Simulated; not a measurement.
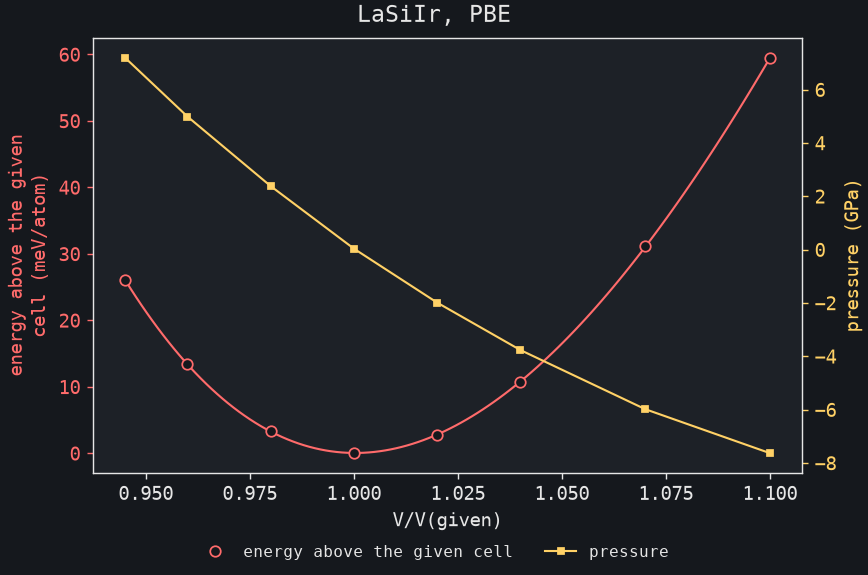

The figure shows the energy above the given cell and pressure against V/V(given) for LaSiIr, space group P2_13 (No. 198).

Cell as given: a = 6.430 Å, b = 6.430 Å, c = 6.430 Å, α = 90.00°, β = 90.00°, γ = 90.00°; 12 atoms.

Computed with an electronic-structure code: plane-wave density functional theory, PAW datasets, Gaussian smearing 0.05 eV: equation of state, the given cell scaled in volume with shape and atoms relaxed at each volume (as far as symmetry leaves them free); third-order Birch-Murnaghan fit. Level: PBE, no spin polarisation.

| setting | value |
| --- | --- |
| PAW set | soft_2 |
| wave cutoff | 420 eV |
| k mesh | 4×4×4 |

V(given) is 22.15 Å³/atom.

The numbers behind the figure:

```
V/V(given)  energy above the given cell (meV/atom)  pressure (GPa)
     0.945                                   26.01             7.2
     0.960                                   13.44             5.0
     0.980                                    3.29             2.4
     1.000                                    0.00             0.0
     1.020                                    2.74            -2.0
     1.040                                   10.77            -3.8
     1.070                                   31.13            -6.0
     1.100                                   59.45            -7.6
```

Wall time of the runs with 12 atoms in the input, where recorded: PBE relaxation (7 runs), 14 to 40 s each; PBE single point, 81 s. They ran on 4 threads of Arm Neoverse V1. The times give a sense of scale, and aren't a controlled comparison. The hosts were shared, so the times are rough. The program was a development build.
